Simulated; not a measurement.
## Energy of Mg2Sn along an even scaling of the cell

System: Mg2Sn (3 atoms in the cell).
Method: DFT PBE, scalar-relativistic, plane waves, PAW, no spin polarisation.

The 6 runs differ only in the geometry, by an even scaling of the cell at fixed fractional positions. The structure derives from an entry of the Crystallography Open Database.

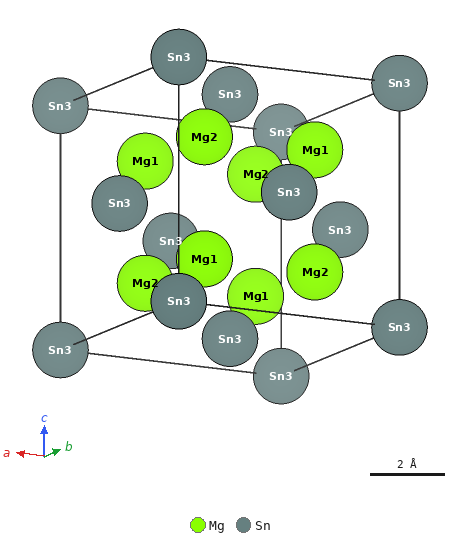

Figure 1. The structure of run 4 (spheres-only view of the cell 4 times as large as that of the calculation, set on its symmetry axes, seen at an oblique angle; atoms are numbered from 1 in the order of the input). An atom can appear more than once, as a periodic image.

**Input of run 4**
```yaml
crystal:
  lattice:
    - [0.0, 3.3955259249, 3.3955259249]
    - [3.3955259249, 0.0, 3.3955259249]
    - [3.3955259249, 3.3955259249, 0.0]
  atoms:
    - { symbol: Mg, position: [0.25, 0.25, 0.25] }
    - { symbol: Mg, position: [0.75, 0.75, 0.75] }
    - { symbol: Sn, position: [0.0, 0.0, 0.0] }
basis:
  ecutwfc: 420
  ecutrho_ratio: 4
kpoints:
  mp_grid: { grid: [10, 10, 10] }
hamiltonian:
  xc: pbe
scf:
  occupations: { method: gaussian, width: 0.05 }
output:
  forces: true
  stress: true
  eigenvalues: true
```

Command:
```bash
dft run input.yaml --threads 4 --pin off --max-ram 7168MiB --backend cpu --events-out ev --progress --plain --runs-dir out
```

Lattice vectors (Å) and fractional positions of run 4:
```
   0.000000    3.395526    3.395526
   3.395526    0.000000    3.395526
   3.395526    3.395526    0.000000
Mg  0.250000  0.250000  0.250000
Mg  0.750000  0.750000  0.750000
Sn  0.000000  0.000000  0.000000
```

Run 2 differs from it as follows:
```diff
-    - [0.0, 3.3955259249, 3.3955259249]
-    - [3.3955259249, 0.0, 3.3955259249]
-    - [3.3955259249, 3.3955259249, 0.0]
+    - [0.0, 3.3851786431, 3.3851786431]
+    - [3.3851786431, 0.0, 3.3851786431]
+    - [3.3851786431, 3.3851786431, 0.0]
```

**Results, with one run withheld**

```tsv
run	volume per atom (Å³)	free energy per atom, from the lowest run given (meV)	pressure (GPa)
1	25.334	5.72	1.80
2	25.861	?	?
3	25.989	0.79	0.64
4	26.099	0.41	0.46
5	26.389	0.00	0.00
6	26.917	1.29	−0.77
```

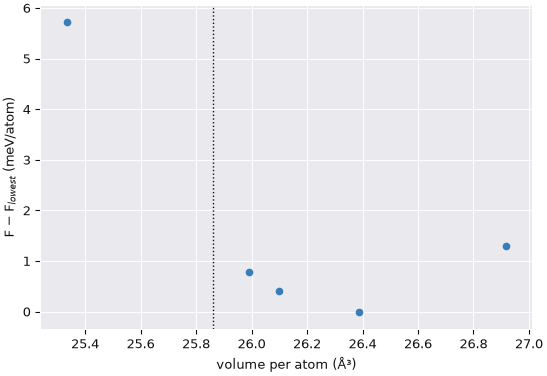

Figure 2. Free energy per atom of the runs given; the dotted line marks run 2.

What should run 2 give?

A cubic polynomial in V^(−2/3) (the Birch–Murnaghan form), fitted to the 5 runs given, misses them by under 0.01 meV per atom. With x = V^(−2/3) − 0.11354 Å⁻², it reads F = 0.30709 + 852.42 x + 5.9051e+05 x² + 74079 x³ (meV per atom). At run 2 it gives 1.39 meV per atom, and the run itself gives 1.38. The slope of the fit gives a pressure −dF/dV of 0.85 GPa there, and the run prints 0.85 GPa. The fit has its minimum at 26.390 Å³ per atom, where V d²F/dV² gives 40.6 GPa: the bulk modulus at this level, since symmetry fixes the shape and the positions.

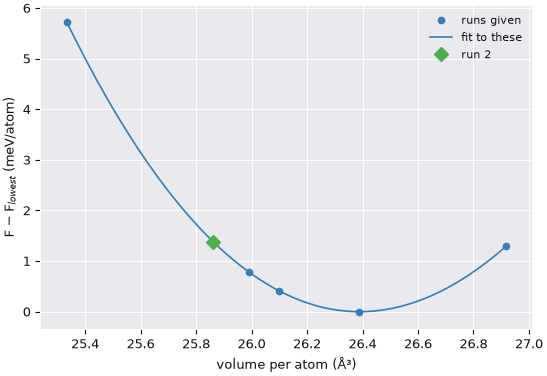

Figure 3. The fit and the withheld run.

**Output, shortened to warnings, some set-up lines, iterations and results (run 2)**
```
Basis set: ecut = 420 eV, 1459 PW (Γ), exchange–correlation on 64×64×64 points (8 copies of the dense FFT grid, shifted against one another)
Symmetry: 48 space group operations
k-points: 47 of 1000
Initial density: superposition of atomic densities (neutral atoms: chi_scale 0, normalization atom), corrected by the library's trained network
[...]
SCF iter   1: F=—  HF=-9872.392424 eV  |F-HF|=—  |Δ(HF+E_count)|=         —  Δρ=3.21e-3  dr2=1.94e-2  ethr=1.77e-3  ⟨swp⟩=6.2  Hψ=4868  notcnv=0
SCF iter   2: F=—  HF=-9872.387472 eV  |F-HF|=—  |Δ(HF+E_count)|=   4.95e-3  Δρ=1.12e-3  dr2=1.06e-3  ethr=5.71e-5  ⟨swp⟩=2.0  Hψ=1707  notcnv=0
SCF iter   3: F=—  HF=-9872.387541 eV  |F-HF|=—  |Δ(HF+E_count)|=   6.86e-5  Δρ=5.65e-4  dr2=2.03e-4  ethr=3.11e-6  ⟨swp⟩=2.0  Hψ=1234  notcnv=0
SCF iter   4: F=—  HF=-9872.387579 eV  |F-HF|=—  |Δ(HF+E_count)|=   3.80e-5  Δρ=7.77e-5  dr2=5.27e-6  ethr=5.97e-7  ⟨swp⟩=2.0  Hψ=1181  notcnv=0
SCF iter   5: F=—  HF=-9872.387587 eV  |F-HF|=—  |Δ(HF+E_count)|=   7.61e-6  Δρ=1.03e-5  dr2=5.31e-8  ethr=1.55e-8  ⟨swp⟩=2.0  Hψ=1409  notcnv=0
SCF iter   6: F=-9872.387587 eV  HF=-9872.387587 eV  |F-HF|=6.54e-9  |Δ(HF+E_count)|=   4.32e-8  Δρ=2.39e-6  dr2=3.37e-9  ethr=1.56e-10  ⟨swp⟩=3.1  Hψ=3820  notcnv=0
SCF 1 converged in 6 iterations: F = -9872.387587 eV  dr2 = 3.37e-9
SCF converged after 6 iterations
Free energy (F): -9872.387587 eV
Harris-Foulkes:  -9872.387587 eV  (|F-HF|=6.54e-9)
Internal energy: -9872.387147 eV  (E = F + TS)
E sigma→0 (E₀):  -9872.387367 eV
Entropy (-TS):   -0.000440 eV (-0.147 meV/atom)
Fermi energy:    6.945952 eV
--- Per-component energies (eV) ---
  E_band       = -828.147338
  E_kinetic    = 338.980151
  E_local      = -4393.708804  (includes V_loc(G=0)·N_el)
  E_nonlocal   = 159.067491
  E_hartree    = 1826.827045
  E_xc         = -439.731148
  E_vxc        = -170.138098  (∫ρ·V_xc dr)
  E_paw        = -4723.704208  (= ΣΔE_a)
  E_vpaw       = -416.002055  (= ΣTr[D̂ρ^β])
  E_aug_tail   = -0.000010  (compensation charges beyond the density's cutoff)
  E_ewald      = -2640.117663
  E_smearing   = -0.000440  (= −TS)
  E_closure    = -0.000000  (closes the sum)
  Σ components = -9872.387587   (vs F -9872.387587, Δ=0.00e0)
--- Forces (eV/Å), atoms counted from 1 ---
  atom   1  Mg    -0.00000000     0.00000000    -0.00000000
  atom   2  Mg    -0.00000000     0.00000000    -0.00000000
  atom   3  Sn    -0.00000000     0.00000000     0.00000000
  max |Σ_I F_I| component: 9.25e-17 eV/Å
--- Stress (GPa, compression-positive) ---
        0.851898      -0.000000       0.000000
       -0.000000       0.851898      -0.000000
        0.000000      -0.000000       0.851898
  P = ⅓ Tr σ = 0.8519 GPa (8.519 kbar)
```

Timing: 6 timed runs behind this (PBE single point; inputs of 3 atoms) took 0.9 to 1.1 s of wall time each (median 0.96 s), on 4 threads of Arm Neoverse V2. The hosts were shared with other jobs. The program was a development build.
